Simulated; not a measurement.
AlCu

```yaml
crystal:
  lattice:
    - [0.01660, -11.94381, -0.00340]
    - [-4.05898, -0.00628, -0.00283]
    - [-0.00889, 3.88613, -5.61134]
  atoms:
    - { symbol: Al, position: [0.00000, 0.50000, 0.50000] }
    - { symbol: Al, position: [0.50000, 0.00000, 0.50000] }
    - { symbol: Al, position: [0.34489, 0.50002, 0.14931] }
    - { symbol: Al, position: [0.84489, 0.00002, 0.14931] }
    - { symbol: Al, position: [0.65511, 0.49998, 0.85069] }
    - { symbol: Al, position: [0.15511, 0.99998, 0.85069] }
    - { symbol: Al, position: [0.12231, 0.49997, 0.23841] }
    - { symbol: Al, position: [0.62231, 0.99997, 0.23841] }
    - { symbol: Al, position: [0.87769, 0.50003, 0.76159] }
    - { symbol: Al, position: [0.37769, 0.00003, 0.76159] }
    - { symbol: Cu, position: [0.50000, 0.50000, 0.00000] }
    - { symbol: Cu, position: [0.00000, 0.00000, 0.00000] }
    - { symbol: Cu, position: [0.24176, 0.50012, 0.72277] }
    - { symbol: Cu, position: [0.74176, 0.00012, 0.72277] }
    - { symbol: Cu, position: [0.25824, 0.99988, 0.27723] }
    - { symbol: Cu, position: [0.75824, 0.49988, 0.27723] }
    - { symbol: Cu, position: [0.89049, 0.99983, 0.55364] }
    - { symbol: Cu, position: [0.39049, 0.49983, 0.55364] }
    - { symbol: Cu, position: [0.60951, 0.50017, 0.44636] }
    - { symbol: Cu, position: [0.10951, 0.00017, 0.44636] }
```

Space group P-1; a cell that goes back to a database of computed crystals (as listed there, or changed since), not necessarily the ambient phase; computed without spin polarisation.

Computed with DFT PBEsol, scalar-relativistic, plane waves, PAW.

> Predict the valence pseudo-density and electron localisation function between the atoms.

Al–Cu (2.57 Å): the density is about 0.27 e/Å³ at the midpoint; the ELF peaks at about 0.65 between the atoms.

> Does the calculation make it a metal, or give it a gap?

It is metallic or semimetallic at this level of theory: no gap opens.

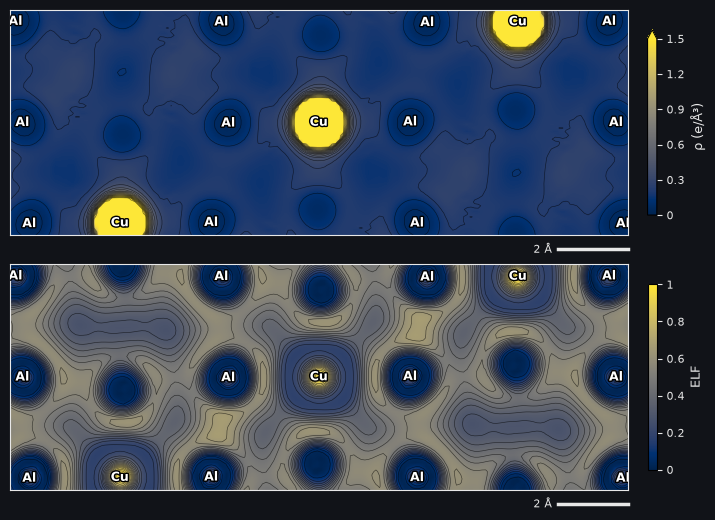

Computed valence pseudo-density and electron localisation function on the (111) plane of the standardised cell, in this order. Atoms just off the plane (Al, 0.4 Å away) can leave unmarked features too.

Cost: a run of the PBEsol cell relaxation behind this (10 atoms in its input) needed 5.7 min on 2 threads of Arm Neoverse V1, with a peak memory of 1.3 GiB. The command was `dft run input.yaml --threads 2 --pin off --max-ram 5120MiB --backend cpu --events-out ev --progress --plain --runs-dir out`. The host was shared with other jobs. The program was a development build.
